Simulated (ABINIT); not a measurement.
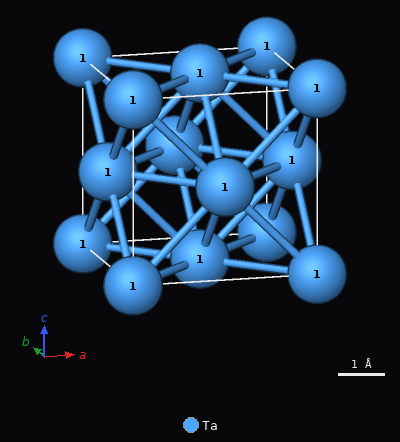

Figure 1. The structure (ball-and-stick view of the cell 4 times as large as that of the calculation, set on its symmetry axes, seen slightly off an axis; atoms are numbered from 1 in the order of the input). An atom can appear more than once, as a periodic image. Near neighbours in the periodic cell (some may lie outside the picture): Ta has 12 Ta at 2.98 Å.

**Optical-spectrum calculation of Ta (part 1 of 2)**

Ta (Fm-3m, 1 atom in the cell), computed with Kohn-Sham DFT of a periodic cell, LDA, HGH LDA, no spin polarisation (ABINIT 10.8.3).

The structure derives from an entry of the Crystallography Open Database.

**The input**
```
# Datasets
ndtset 3

# Pseudopotentials
pp_dirpath "./"
pseudos "Ta.hgh"

# Structure
acell 2.9839906166 2.9839906166 2.9839906166 Angstrom
rprim
     0.0000000000     0.7071067812     0.7071067812
     0.7071067812     0.0000000000     0.7071067812
     0.7071067812     0.7071067812     0.0000000000
ntypat 1
znucl 73
natom 1
typat 1
xred
            0.0            0.0            0.0

# Plane-wave basis
ecut 14.0

# k points
ngkpt 12 12 12
nshiftk 4
shiftk
     0.5000000000     0.5000000000     0.5000000000
     0.5000000000     0.0000000000     0.0000000000
     0.0000000000     0.5000000000     0.0000000000
     0.0000000000     0.0000000000     0.5000000000
istwfk *1

# Exchange and correlation
ixc 7

# Bands and occupations
occopt 7
tsmear 0.00734986

# SCF cycle
nstep 80

# Output
iomode 3
prteig 0
prtebands 0

# Dataset 1: ground state
nband1 7
tolvrs1 1.0e-12
prtden1 1
prtwf1 0
kptopt1 1

# Dataset 2: empty bands at fixed density
iscf2 -3
getden2 1
nband2 18
nbdbuf2 4
tolwfr2 1.0e-12
nstep2 120
prtden2 0
kptopt2 1

# Dataset 3: wave functions and velocity matrix elements in the full zone
optdriver3 8
wfk_task3 "wfk_optics_fullbz"
getwfk3 2
nband3 14
kptopt3 1
prtevk3 1
inclvkb3 2
```

**File optic.abi**
```
&FILES
 ddkfile_1 = 'runo_DS3_1_EVK.nc',
 ddkfile_2 = 'runo_DS3_2_EVK.nc',
 ddkfile_3 = 'runo_DS3_3_EVK.nc',
 wfkfile = 'runo_DS3_WFK.nc'
/
&PARAMETERS
 broadening = 0.005512,
 domega = 0.002,
 maxomega = 0.8,
 scissor = 0.000000,
 tolerance = 0.002
/
&COMPUTATIONS
 num_lin_comp = 1,
 lin_comp = 11,
 num_nonlin_comp = 0
/
```

Command:
```bash
abinit run.abi > log 2>&1
optic optic.abi > optic.log 2>&1
```

**Log**
```
.Version 10.8.3 of ABINIT
 DATASET    1 : space group Fm -3 m (#225); Bravais cF (face-center cubic)
================================================================================
 Values of the parameters that define the memory need for DATASET  1.
     intxc =       0    ionmov =       0      iscf =       7    lmnmax =       6
     lnmax =       6     mgfft =      20  mpssoang =       3    mqgrid =    3001
     natom =       1  nloc_mem =       1    nspden =       1   nspinor =       1
    nsppol =       1      nsym =      48    n1xccc =       0    ntypat =       1
    occopt =       7   xclevel =       1
       mpw =         331          nfft =        8000          nkpt =         182
================================================================================
================================================================================

 DATASET    2 : space group Fm -3 m (#225); Bravais cF (face-center cubic)
================================================================================
 Values of the parameters that define the memory need for DATASET  2.
     intxc =       0    ionmov =       0      iscf =      -3    lmnmax =       6
     lnmax =       6     mgfft =      20  mpssoang =       3    mqgrid =    3001
     natom =       1  nloc_mem =       1    nspden =       1   nspinor =       1
    nsppol =       1      nsym =      48    n1xccc =       0    ntypat =       1
    occopt =       7   xclevel =       1
       mpw =         331          nfft =        8000          nkpt =         182
================================================================================
================================================================================

 DATASET    3 : space group Fm -3 m (#225); Bravais cF (face-center cubic)
================================================================================
 Values of the parameters that define the memory need for DATASET  3.
     intxc =       0    ionmov =       0      iscf =       7    lmnmax =       6
     lnmax =       6     mgfft =      20  mpssoang =       3    mqgrid =    3001
     natom =       1  nloc_mem =       1    nspden =       1   nspinor =       1
    nsppol =       1      nsym =      48    n1xccc =       0    ntypat =       1
    occopt =       7   xclevel =       1
       mpw =         331          nfft =        8000          nkpt =         182
================================================================================
================================================================================

--------------------------------------------------------------------------------
------------- Echo of variables that govern the present computation ------------
--------------------------------------------------------------------------------
 -outvars: echo values of preprocessed input variables --------
            acell      5.6389250277E+00  5.6389250277E+00  5.6389250277E+00 Bohr
              amu      1.80947900E+02
             ecut      1.40000000E+01 Hartree
           getden1          0
           getden2          1
           getden3          0
           getwfk1          0
           getwfk2          0
           getwfk3          2
             iscf1          7
             iscf2         -3
             iscf3          7
              ixc           7
           jdtset        1    2    3
                       outvar_i_n : Printing only first  50 k-points.
         kptrlatt       12  -12   12    -12   12   12    -12  -12   12
          kptrlen      9.56957310E+01
            natom           1
            nband1          7
            nband2         18
            nband3         14
           nbdbuf1          0
           nbdbuf2          4
           nbdbuf3          0
           ndtset           3
            ngfft          20      20      20
             nkpt         182
            nstep1         80
            nstep2        120
            nstep3         80
             nsym          48
           ntypat           1
                       prtocc : prtvol=0, do not print more k-points.
                       prtocc : prtvol=0, do not print more k-points.
                       prtocc : prtvol=0, do not print more k-points.
           occopt           7
        optdriver1          0
        optdriver2          0
        optdriver3          8
           prtden1          1
           prtden2          0
           prtden3          1
        prtebands           0
           prteig           0
           prtevk1          0
           prtevk2          0
           prtevk3          1
            prtwf1          0
            prtwf2          1
            prtwf3          1
            rprim      0.0000000000E+00  7.0710678120E-01  7.0710678120E-01
                       7.0710678120E-01  0.0000000000E+00  7.0710678120E-01
                       7.0710678120E-01  7.0710678120E-01  0.0000000000E+00
           shiftk      5.00000000E-01  5.00000000E-01  5.00000000E-01
          spgroup         225
           tolvrs1     1.00000000E-12
           tolvrs2     0.00000000E+00
           tolvrs3     0.00000000E+00
           tolwfr1     0.00000000E+00
           tolwfr2     1.00000000E-12
           tolwfr3     0.00000000E+00
           tsmear      7.34986000E-03 Hartree
            typat      1
         wfk_task1          0
         wfk_task2          0
         wfk_task3          7
                       outvars : Printing only first  50 k-points.
            znucl       73.00000

================================================================================

 chkinp: Checking input parameters for consistency, jdtset=   1.

 chkinp: Checking input parameters for consistency, jdtset=   2.

 chkinp: Checking input parameters for consistency, jdtset=   3.

================================================================================
== DATASET  1 ==================================================================

--- !DatasetInfo
iteration_state: {dtset: 1, }
dimensions: {natom: 1, nkpt: 182, mband: 7, nsppol: 1, nspinor: 1, nspden: 1, mpw: 331, }
cutoff_energies: {ecut:  14.0, pawecutdg:  -1.0, }
electrons: {nelect:   5.00000000E+00, charge:   0.00000000E+00, occopt:   7.00000000E+00, tsmear:   7.34986000E-03, }
meta: {optdriver: 0, ionmov: 0, optcell: 0, iscf: 7, paral_kgb: 0, }
...

 Exchange-correlation functional for the present dataset will be:
  LDA: Perdew-Wang 92 LSD fit to Ceperley-Alder data - ixc=7
  J.P.Perdew and Y.Wang, PRB 45, 13244 (1992)

 Real(R)+Recip(G) space primitive vectors, cartesian coordinates (Bohr,Bohr^-1):
 R(1)=  0.0000000  3.9873221  3.9873221  G(1)= -0.1253974  0.1253974  0.1253974
 R(2)=  3.9873221  0.0000000  3.9873221  G(2)=  0.1253974 -0.1253974  0.1253974
 R(3)=  3.9873221  3.9873221  0.0000000  G(3)=  0.1253974  0.1253974 -0.1253974
 Unit cell volume ucvol=  1.2678678E+02 bohr^3
 Angles (23,13,12)=  6.00000000E+01  6.00000000E+01  6.00000000E+01 degrees

 getcut: wavevector=  0.0000  0.0000  0.0000  ngfft=  20  20  20
         ecut(hartree)=     14.000   => boxcut(ratio)=   2.10574

--- Pseudopotential description ------------------------------------------------
- pspini: atom type   1  psp file is ./Ta.hgh
  73.00000   5.00000     10605                znucl, zion, pspdat
    3    1    2    0      2001   0.00000      pspcod,pspxc,lmax,lloc,mmax,r2well

 pspatm : COMMENT -
  the projectors are not normalized,
  so that the KB energies are not consistent with
  definition in PRB44, 8503 (1991).
  However, this does not influence the results obtained hereafter.

   2.04450039E+02                                ecore*ucvol(ha*bohr**3)
--------------------------------------------------------------------------------

================================================================================

--- !BeginCycle
iteration_state: {dtset: 1, }
solver: {iscf: 7, nstep: 80, nline: 4, wfoptalg: 0, }
tolerances: {tolvrs: 1.00E-12, }
...

     iter   Etot(hartree)      deltaE(h)  residm     vres2
 ETOT  1  -5.0844373275708    -5.084E+00 1.222E-01 3.955E+00
 ETOT  2  -5.0919180688030    -7.481E-03 6.650E-03 1.776E-02
 ETOT  3  -5.0919203772011    -2.308E-06 1.008E-03 3.783E-04
 ETOT  4  -5.0919205087905    -1.316E-07 2.855E-04 8.518E-07
 ETOT  5  -5.0919205091091    -3.187E-10 1.008E-04 1.408E-08
 ETOT  6  -5.0919205091144    -5.221E-12 3.203E-05 1.284E-11
 ETOT  7  -5.0919205091144    -1.421E-14 2.354E-05 4.406E-14

 At SCF step    7       vres2   =  4.41E-14 < tolvrs=  1.00E-12 =>converged.

 Cartesian components of stress tensor (hartree/bohr^3)
  sigma(1 1)=  3.76361091E-04  sigma(3 2)=  0.00000000E+00
  sigma(2 2)=  3.76361091E-04  sigma(3 1)=  0.00000000E+00
  sigma(3 3)=  3.76361091E-04  sigma(2 1)=  0.00000000E+00
```
